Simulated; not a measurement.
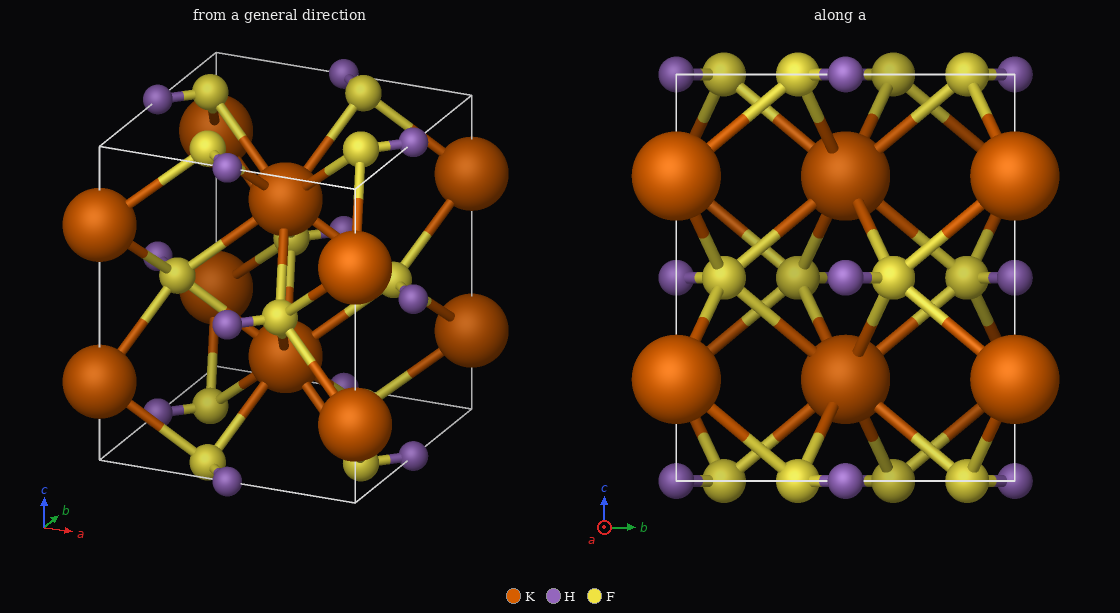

The crystal in a ball-and-stick representation, seen from a general direction and along the a axis. One conventional unit cell is framed, with atoms on its boundary repeated.

> Find the formula by counting the atoms in the cell.

KHF2. The cell holds 4 K, 4 H, 8 F, counting shared atoms by their share.

> Which Bravais lattice does it have?

Body-centred tetragonal.

> Identify the space group.

I4/mcm (No. 140), with K on 4a, H on 4d and F on 8h.

The structure comes from a structure as deposited in the Crystallography Open Database. Earlier steps of the study may have refined or changed the cell and positions. A calculation with the program used it as input.

Cost: the PBE single point behind this (16 atoms in its input) needed 2.5 s of wall time on 4 threads (processor not recorded). The program was a development build.
